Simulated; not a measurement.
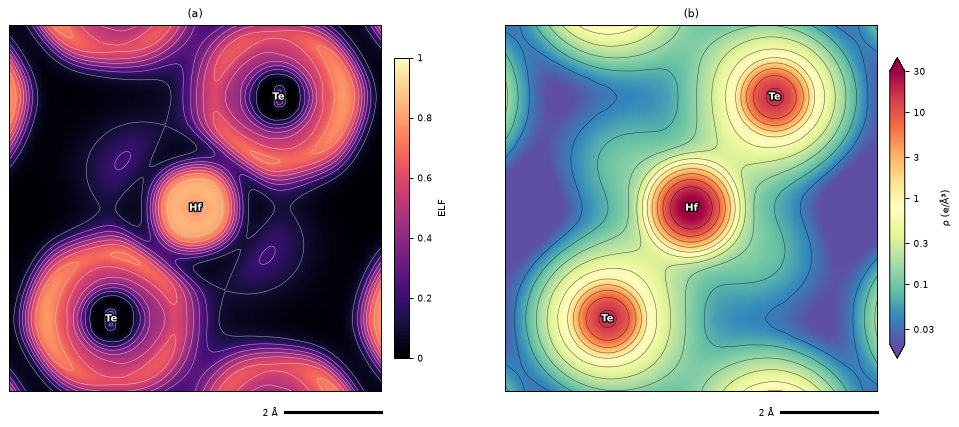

*HfTe2. (a) electron localisation function; (b) valence pseudo-density on the (110) plane of the conventional cell.*

Space group P-3m1; a structure from a database of computed crystals, not necessarily the ambient phase; computed pressure about −4 GPa in this cell.

All numbers below come from Kohn-Sham DFT of a periodic cell, LDA, spin-orbit coupling, built-in PAW.

The density is the valence pseudo-density of a PAW calculation; it isn't the true density close to the nuclei.

```
Hf Te
1.0
     3.99240    0.00000    0.00000
    -1.99620    3.45752    0.00000
     0.00000    0.00000    7.03236
Hf Te
1 2
Direct
  0.00000 0.00000 0.00000
  0.66667 0.33333 0.75270
  0.33333 0.66667 0.24730
```

### What does the map show?

The section cuts through Hf and Te sites. Hf–Te (2.89 Å): ρ is about 0.35 e/Å³ halfway; the ELF peaks at about 0.70 in the valence shell of Te, 1.3 Å from its nucleus, and is about 0.55 at the midpoint. Between the atoms the lowest density in this plane is 0.008 e/Å³. The features right at Hf lie inside the PAW spheres, where the map follows smoothed inner orbitals and isn't to be read closely.

### Does the calculation make it a metal, or give it a gap?

It is gapless in this calculation (a metal or semimetal).

The LDA band structure with spin-orbit coupling behind this (3 atoms in its input) took 93 s (wall time) on 2 threads of Intel Xeon at 2.7 GHz, with a peak memory of 1.1 GiB. Launch command: `dft run input.yaml --threads 2 --pin off --max-ram 5632MiB --backend cpu --events-out ev --progress --plain --runs-dir out`. The host was shared, and the program was a development build.
